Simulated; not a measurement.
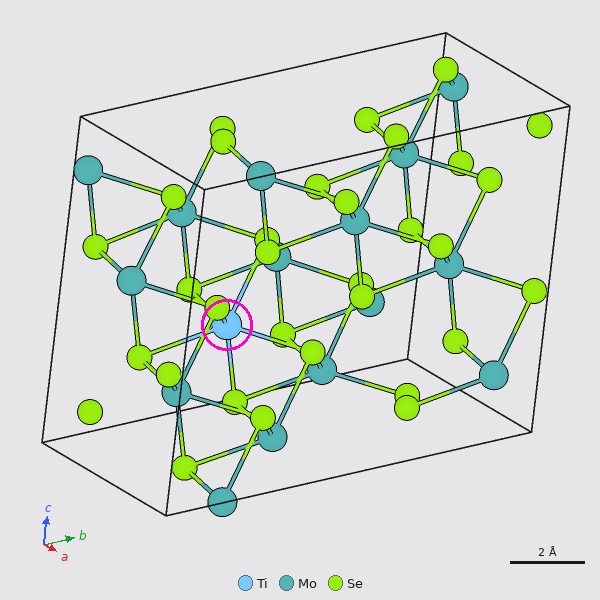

Ball-and-stick representation of a periodic structure, projected slightly off an axis. The frame is the supercell; atoms at its boundary are shown with their periodic copies. The host is MoSe₂, in a cell of 39 sites, and the cell is neutral. A ring marks the defect's site.

Q: What defect is present?

A: Titanium on a molybdenum site (a substitutional impurity). It is bonded to six Se in a trigonal prismatic arrangement at about 2.6 Å. Some metal-metal contacts may not be counted.

Level of theory and settings: DFT PBE, scalar-relativistic, plane waves, PAW, a basis cut at 420 eV, a 2×2×2 k-point grid, Gaussian smearing of 0.01 eV, collinear spins.

Q: Is a magnetic moment found?

A: Yes, a net moment of 2.0 μB per cell in this solution.

The atoms were relaxed in the host's cell with DFT PBE, scalar-relativistic, plane waves, PAW.

Time and hardware: the PBE relaxation behind this (39 atoms in its input) took 3.7 min (wall time) on 4 threads of Arm Neoverse V2, with a peak memory of 5.9 GiB. The machine was shared, and the program was a development build.
